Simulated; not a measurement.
```
C
1.0
     2.52210    0.00000    0.00000
    -1.26105    2.18420    0.00000
     0.00000    0.00000    4.11860
C
4
Direct
  0.66667 0.33333 0.93750
  0.33333 0.66667 0.43750
  0.66667 0.33333 0.56250
  0.33333 0.66667 0.06250
```

Space group P6₃/mmc; the program warned that a starting moment wasn't kept.

All numbers below come from Kohn-Sham DFT of a periodic cell, r2SCAN with rVV10, built-in PAW.

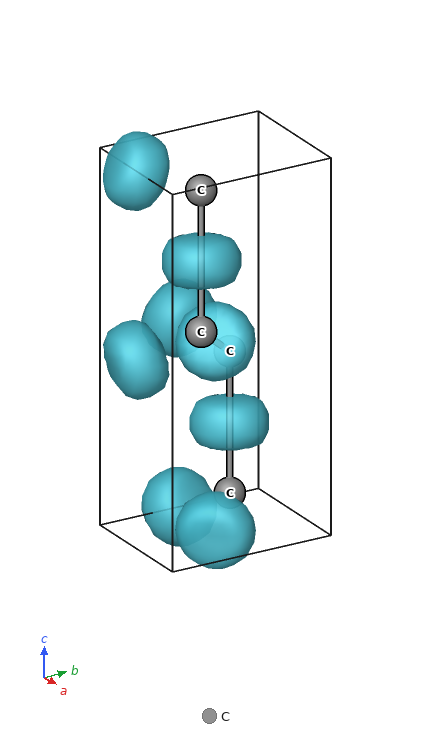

C. Isosurface of the electron localisation function at 0.8 (cyan), seen slightly off an axis. Core shells and regions of very low density are left out. Sticks mark near contacts.

Core electrons are frozen (PAW), and the valence fields are smoothed inside the atomic spheres.

Question: What do the ELF domains correspond to?

Answer: At this value the surface marks out eight regions between bonded C–C atoms (shared pairs), counted in one cell of 4 atoms. Regions shared between cells count once.

Values along the shortest contacts:
C–C (1.54 Å): the ELF peaks at about 0.95 between the atoms (localised, covalent bonding).

Run time: the run behind this (4 atoms in its input) needed 7.4 min (wall time) on 2 threads of Intel Xeon at 2.5 GHz (Skylake/Cascade Lake), with a peak memory of 0.52 GiB. The host was shared, and the program was a development build.
